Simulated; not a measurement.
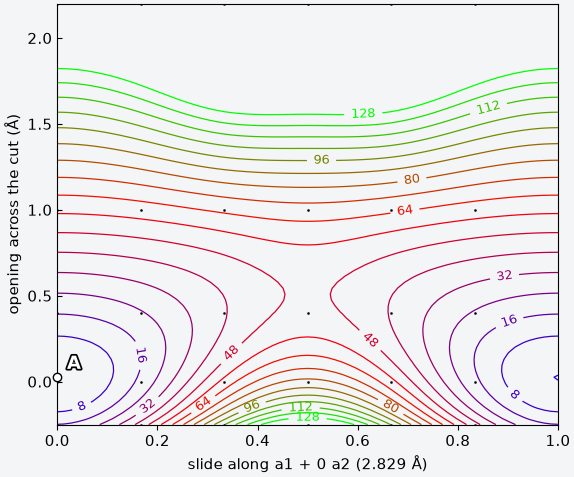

Ti (Fm-3m, No. 225; 6 atoms in the cell). Rigid slide and opening across a plane, one cut a cell; the plane is (0 0 1) of the conventional cell. Coordinates scanned: (1) slide along a1 + 0 a2 (2.829 Å); (2) opening across the cut. Nothing is relaxed (rigid halves). Grid: 6 × 5 points; 20 points were computed and 10 follow by symmetry. Points are written as (first, second). All energies are given in meV/Å² relative to the lowest grid point. Theory: DFT LDA, scalar-relativistic, plane waves, PAW. Settings: cutoff 520 eV, k-mesh 15×15×4 in the order of the run's cell vectors, gaussian smearing 0.15 eV, no spin polarisation.

In the figure: contour lines labelled in meV/Å² (none above 128), dots at the grid points, the point A. Between grid points the surface is interpolated.

What is the easiest way out of the well at A, and how high is the barrier?

The easiest path leads from the well at (0.000, 0.00 Å) to its copy one period on. Its highest point lies about 49 meV/Å² above the bottom of the first well on the interpolated surface, at about (0.50, 0.51 Å). The start is the relaxed structure and all else is held, so a fully relaxed path at this level can only be lower.

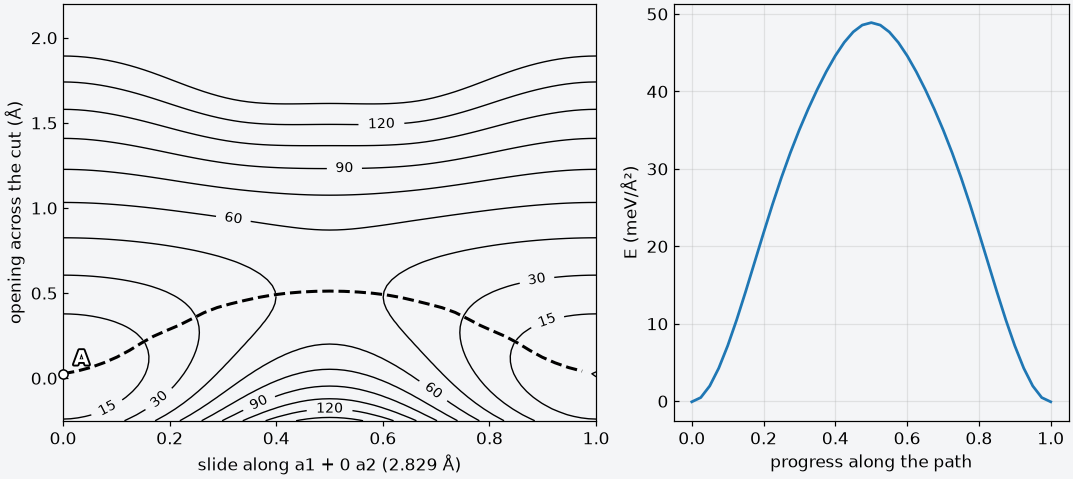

Drawn: contour lines labelled in meV/Å² (none above 135), a line along the lowest path, the energy along the path at the right. Between grid points the surface is interpolated.

The run behind this (6 atoms in its input) needed 12 min of wall time on 2 threads of Intel Xeon Platinum 8259CL (Skylake/Cascade Lake). Command: `dft run input.yaml --threads 2 --pin off --max-ram 4096MiB --backend cpu --events-out ev --progress --plain --runs-dir out`. The host was shared with other jobs. The program was a development build.
